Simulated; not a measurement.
# Al$_{2}$Ru: a failed or faulty run and its cure

System: Al$_{2}$Ru (3 atoms in the cell).
Method of run 1: DFT r2SCAN, scalar-relativistic, plane waves, PAW, no spin polarisation.

The structure derives from a Materials Project entry. The run did not end well. Text and figures count atoms from 1; the logs count them from 0 in places.

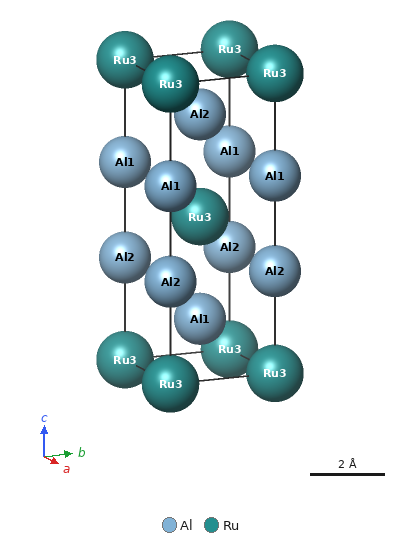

Figure 1. The structure (spheres-only view of the cell 2 times as large as that of the calculation, set on its symmetry axes, seen slightly off an axis; atoms are numbered from 1 in the order of the input). An atom can appear more than once, as a periodic image.

Input file, run 1:
```yaml
crystal:
  lattice:
    - [-1.56042162, 1.56042162, 4.22180559]
    - [1.56042162, -1.56042162, 4.22180559]
    - [1.56042162, 1.56042162, -4.22180559]
  atoms:
    - { symbol: Al, position: [0.65920219, 0.65920219, 0.0] }
    - { symbol: Al, position: [0.34079781, 0.34079781, 0.0] }
    - { symbol: Ru, position: [0.0, 0.0, 0.0] }
basis:
  ecutwfc: 500
kpoints:
  mp_grid: { grid: [18, 18, 18] }
hamiltonian:
  xc: r2scan
scf:
  occupations: { method: gaussian, width: 0.1 }
  max_iter: 3
output:
  forces: true
  stress: true
  eigenvalues: true
```

Launched with:
```bash
dft run input.yaml --threads 1 --pin off --max-ram 2560MiB --backend cpu --events-out ev --progress --plain --runs-dir out
```

Hardware: 1 thread of AMD EPYC (Zen 5), 16 GiB of memory available, shared host.

Output, shortened to warnings, some set-up lines, iterations and results (run 1):
```
Error: did not converge after 3 iterations: dr2 = 1.60e-2 (threshold 1.00e-7), under the density mixer `msr1`, which `scf.mixing.algorithm: auto` chose by the deck's other keys (type `scf.mixing.algorithm: msr1` to keep it); raise `scf.max_iter`, which need not help a stalled SCF, or adjust the mixing (`scf.mixing`) or, under a smearing, its width (`scf.occupations.width`, in either direction: …
Basis set: ecut = 500 eV, 1047 PW (Γ), FFT grids on a1+a3, a2+a3, a3, exchange–correlation on 96×96×144 points (64 copies of the dense FFT grid, shifted against one another)
Symmetry: 16 space group operations
k-points: 480 of 5832
Initial density: superposition of atomic densities (neutral atoms: chi_scale 0, normalization atom), corrected by the library's trained network
[...]
SCF iter   1: F=—  HF=-6973.751754 eV  |F-HF|=—  |Δ(HF+E_count)|=         —  Δρ=8.73e-3  dr2=1.74e-2  dr2_τ=3.65e-2  ethr=1.77e-3  ⟨swp⟩=4.0  Hψ=80269  notcnv=0
SCF iter   2: F=—  HF=-6973.775146 eV  |F-HF|=—  |Δ(HF+E_count)|=   2.34e-2  Δρ=4.29e-3  dr2=8.01e-3  dr2_τ=5.60e-4  ethr=7.89e-5  ⟨swp⟩=3.0  Hψ=47280  notcnv=0
SCF iter   3: F=—  HF=-6973.776449 eV  |F-HF|=—  |Δ(HF+E_count)|=   1.30e-3  Δρ=5.16e-3  dr2=1.60e-2  dr2_τ=1.16e-3  ethr=3.64e-5  ⟨swp⟩=3.7  Hψ=45564  notcnv=0
Error: did not converge after 3 iterations: dr2 = 1.60e-2 (threshold 1.00e-7), under the density mixer `msr1`, which `scf.mixing.algorithm: auto` chose by the deck's other keys (type `scf.mixing.algorithm: msr1` to keep it); raise `scf.max_iter`, which need not help a stalled SCF, or adjust the …
```

### Diagnose this run and give a change of the input that cures it.

The run did not converge: “did not converge after 3 iterations: dr2 = 1.60e-2 (threshold 1.00e-7), under the density mixer `msr1`, which `scf.mixing.algorithm: auto` chose by the deck's other keys (type `scf.mixing.algorithm: msr1` to keep it) …” Its last values aren't those of a finished run.

A run of the same system that converges differs from this input as follows (lines with − go, lines with + come):
```diff
-  max_iter: 3
+  populations: true
```

Output, shortened to warnings, some set-up lines, iterations and results (run 2):
```
Basis set: ecut = 500 eV, 1047 PW (Γ), FFT grids on a1+a3, a2+a3, a3, exchange–correlation on 96×96×144 points (64 copies of the dense FFT grid, shifted against one another)
Symmetry: 16 space group operations
k-points: 480 of 5832
Initial density: superposition of atomic densities (neutral atoms: chi_scale 0, normalization atom), corrected by the library's trained network
[...]
SCF iter   1: F=—  HF=-6973.751829 eV  |F-HF|=—  |Δ(HF+E_count)|=         —  Δρ=8.66e-3  dr2=1.71e-2  dr2_τ=3.64e-2  ethr=1.77e-3  ⟨swp⟩=5.2  Hψ=39533  notcnv=0
SCF iter   2: F=—  HF=-6973.774942 eV  |F-HF|=—  |Δ(HF+E_count)|=   2.31e-2  Δρ=4.18e-3  dr2=6.86e-3  dr2_τ=4.59e-4  ethr=7.76e-5  ⟨swp⟩=2.0  Hψ=16960  notcnv=0
SCF iter   3: F=—  HF=-6973.776607 eV  |F-HF|=—  |Δ(HF+E_count)|=   1.67e-3  Δρ=5.22e-3  dr2=1.68e-2  dr2_τ=1.20e-3  ethr=3.12e-5  ⟨swp⟩=2.0  Hψ=10618  notcnv=0  recentre
SCF iter   4: F=—  HF=-6973.773859 eV  |F-HF|=—  |Δ(HF+E_count)|=   2.75e-3  Δρ=6.99e-4  dr2=7.52e-5  dr2_τ=9.90e-6  ethr=3.12e-5  ⟨swp⟩=2.5  Hψ=11380  notcnv=0
SCF iter   5: F=—  HF=-6973.773857 eV  |F-HF|=—  |Δ(HF+E_count)|=   1.13e-6  Δρ=2.35e-4  dr2=7.22e-6  dr2_τ=7.01e-7  ethr=3.42e-7  ⟨swp⟩=2.5  Hψ=12471  notcnv=0
SCF iter   6: F=-6973.773861 eV  HF=-6973.773861 eV  |F-HF|=5.60e-8  |Δ(HF+E_count)|=   3.50e-6  Δρ=2.52e-5  dr2=9.88e-8  dr2_τ=1.38e-8  ethr=4.55e-10  ⟨swp⟩=3.8  Hψ=38028  …
SCF 1 converged in 6 iterations: F = -6973.773861 eV  dr2 = 9.88e-8
SCF converged after 6 iterations
Free energy (F): -6973.773861 eV
Harris-Foulkes:  -6973.773861 eV  (|F-HF|=5.60e-8)
Internal energy: -6973.773364 eV  (E = F + TS)
E sigma→0 (E₀):  -6973.773612 eV
Entropy (-TS):   -0.000497 eV (-0.166 meV/atom)
Fermi energy:    14.115924 eV
--- Per-component energies (eV) ---
  E_band       = -161.330554
  E_kinetic    = 566.743979
  E_local      = -2142.687548  (includes V_loc(G=0)·N_el)
  E_nonlocal   = 362.380553
  E_hartree    = 800.249135
  E_xc         = -260.662575
  E_vxc        = -333.843726  (∫ρ·V_xc dr)
  E_paw        = -4425.982215  (= ΣΔE_a)
  E_vpaw       = -236.199946  (= ΣTr[D̂ρ^β])
  E_aug_tail   = 0.000085  (compensation charges beyond the density's cutoff)
  E_vtau       = 21.781666  (kinetic-family band-sum trace: ∫τ·v_τ [+ j·A + Jᵃ·Aᵃ] dr)
  E_ewald      = -1873.383606
  E_core_change = -0.431172  (= ΣΔE_core)
  E_smearing   = -0.000497  (= −TS)
  E_closure    = -0.000000  (closes the sum)
  Σ components = -6973.773861   (vs F -6973.773861, Δ=0.00e0)
--- Forces (eV/Å), atoms counted from 1 ---
  atom   1  Al     0.00000000     0.00000000    -0.01841696
  atom   2  Al     0.00000000    -0.00000000     0.01841696
  atom   3  Ru     0.00000000     0.00000000     0.00000000
  max |Σ_I F_I| component: 3.47e-18 eV/Å
--- Stress (GPa, compression-positive) ---
        0.160633       0.000000       0.000000
        0.000000       0.160633       0.000000
       -0.000000      -0.000000       0.041732
  P = ⅓ Tr σ = 0.1210 GPa (1.210 kbar)
--- Löwdin populations: 3 sites ---
  site symbol       q [e]
     0     Al      2.9382
     1     Al      2.9382
     2     Ru     15.9776
  spilling = 0.006634 (of n_electrons = 22.000000)
```

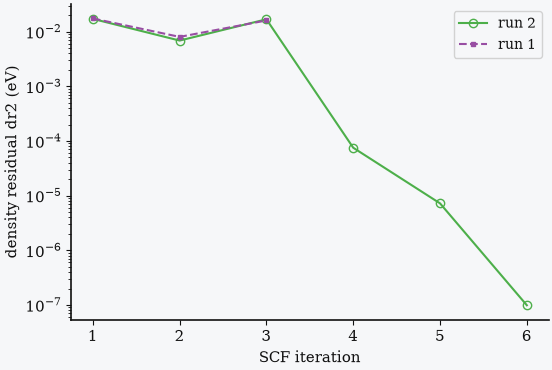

Figure 2. Convergence of the two runs: density residual dr2 against the SCF iteration. Run 2 takes 6 iterations in all, and run 1 stops after 3.

The two runs side by side:

```csv
quantity,run 1,run 2
outcome,not converged,converged
free energy per atom (eV),–,−2324.5913
gap on the mesh (eV),–,0.00
pressure (GPa),–,0.12
volume per atom (Å³),–,13.71
largest force (eV/Å),–,0.018
SCF iterations,–,6
irreducible k-points,–,480
plane waves at Γ,–,1047
wall time (shared host),9.1 s,12 s
```
